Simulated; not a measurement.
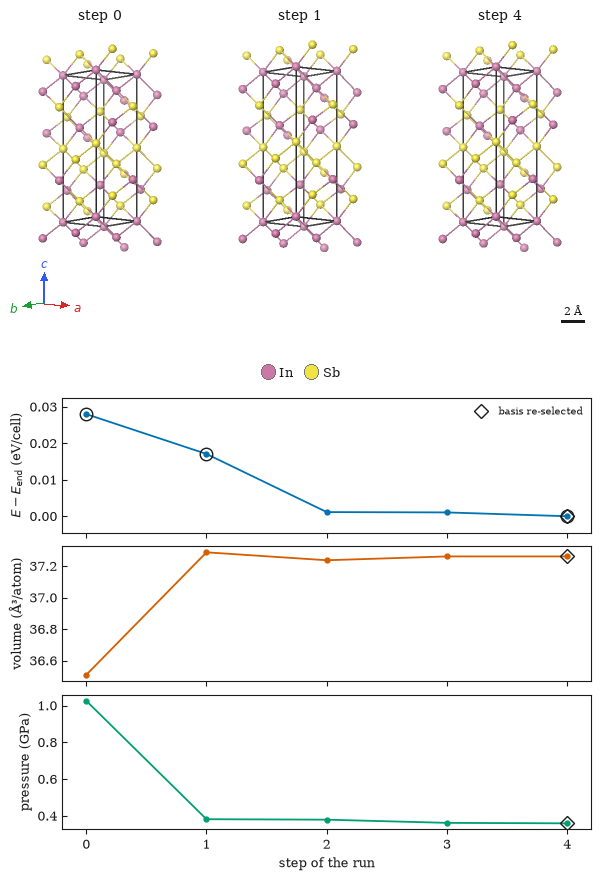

Frames of a relaxation of an interface cell of composition InSb, marked on the history of the run. Style: ball-and-stick. Shown: the cell of the calculation, from a free direction.

Case: antiphase boundary on (0 0 1), species swapped.

All numbers below come from an electronic-structure code, DFT PBE, scalar-relativistic, plane waves, PAW. Settings: plane-wave cutoff 420 eV; k-point mesh 8 × 8 × 3; occupations gaussian; smearing width 0.1 eV; no spin polarisation; cell relaxed at fixed a, b, alpha, beta, gamma; force threshold 0.02 eV/Å; at most 45 steps.

Q: What happens along the run?

A: Over 3 accepted moves (4 points after the start) the energy falls by 28.0 meV per cell of the calculation. The largest force component goes from 0.23 to 0.0066 eV/Å. Pressure: 1.03 GPa at the start and 0.36 GPa at the end. The SCF was repeated once at an unchanged geometry on a basis and grid sized afresh for the cell, which shifted the energy by 1.0 meV per cell of the calculation at most. The largest moves relative to the cell, 0.034 Å, are those of Sb atoms. Largest moves by element: Sb 0.034 Å, In 0.020 Å. The drawn cell changes as follows: a = b unchanged at 4.692 Å, c 13.270 → 13.543 Å (+2.1 %); the volume changes by +2.1 %. Some distances before and after: In–In 2.873 → 2.916 Å, In–Sb 2.873 → 2.901 Å, Sb–Sb 2.873 → 2.887 Å, In–Sb 2.873 → 2.864 Å. Bond angles that change, for instance: In–In–In 109.5° → 107.1°. Cost: 2.8 min on 2 threads of Arm Neoverse V2 (shared host), peak memory 1 GiB. Energy changes below include the shifts from bases selected anew. From step 0 to 1: Sb atoms move most (0.06 Å), volume +2.1 %, energy −10.9 meV per cell of the calculation. From step 1 to 4: In atoms move most (0.03 Å), energy −17.1 meV per cell of the calculation.

```tsv
step	E − E(0), meV/atom	largest force component, eV/Å	pressure, GPa	volume, Å³/atom	note
0	0.00	0.2281	1.03	36.509	
1	-1.37	0.2957	0.38	37.288	
2	-3.36	0.0262	0.38	37.237	
3	-3.37	0.0066	0.36	37.261	
4	-3.50	0.0066	0.36	37.261	same geometry, new basis
```
